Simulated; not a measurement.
System: MgH$_{2}$O$_{2}$, space group P-3m1, 5 atoms in the cell, relaxed with r2SCAN+rVV10; a = 3.134 Å, c = 4.613 Å (hexagonal axes). Starting point: PBE, built-in PAW set, no spin polarisation, no spin-orbit coupling, 6×6×4 k mesh, 420 eV cutoff, fixed occupations. Many-body step: G0W0 with empty bands 117, screening cutoff 120 eV and frequency treatment contour deformation.

In PBE the smallest gap over these k points is 4.60 eV, with direct gaps of 4.60 eV at Γ, 6.53 eV at A and 8.85 eV at M.

What does G0W0 give?

Answer. Over the k points that were corrected, the smallest gap goes from 4.60 eV in PBE (direct at Γ) to 7.37 eV in G0W0 (direct at Γ), a change of +2.77 eV (+60 %). Counted from the valence top, the lowest empty level moves by +2.77 eV at Γ, +2.94 eV at A and +3.18 eV at M; over the 16 points that were corrected the shifts run from +2.77 to +3.33 eV: a spread of 0.56 eV on a mean of 3.02 eV, so one scissor shift doesn't describe this level. The top filled level also moves against the valence top, by −0.22 eV at K. Down to 2.0 eV under the top, the filled levels drop by about 0.18 eV more for each eV of depth, so the valence band is stretched by about 18 %.

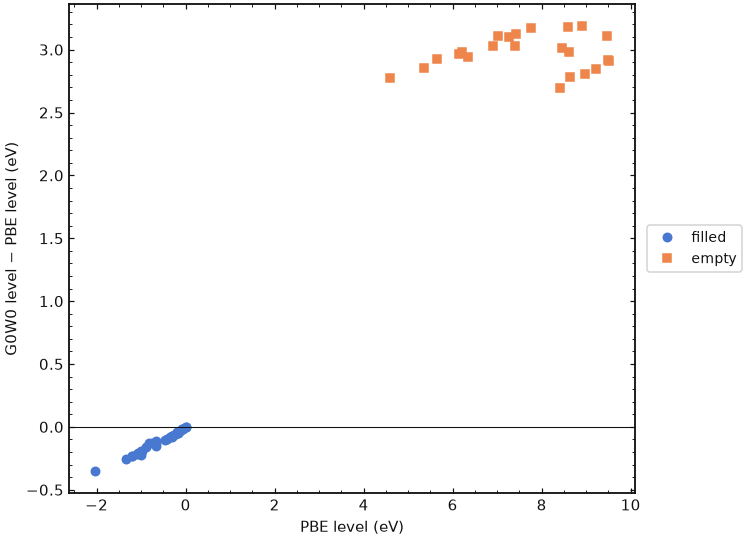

Change of each level from PBE to G0W0 against its PBE energy, both sets counted from their own valence top.

| k point | PBE direct gap (eV) | G0W0 direct gap (eV) |
| --- | --- | --- |
| Γ | 4.60 | 7.37 |
| A | 6.53 | 9.52 |
| M | 8.85 | 12.10 |

Bands, cutoffs and mesh are finite, so these values aren't at the basis limit.
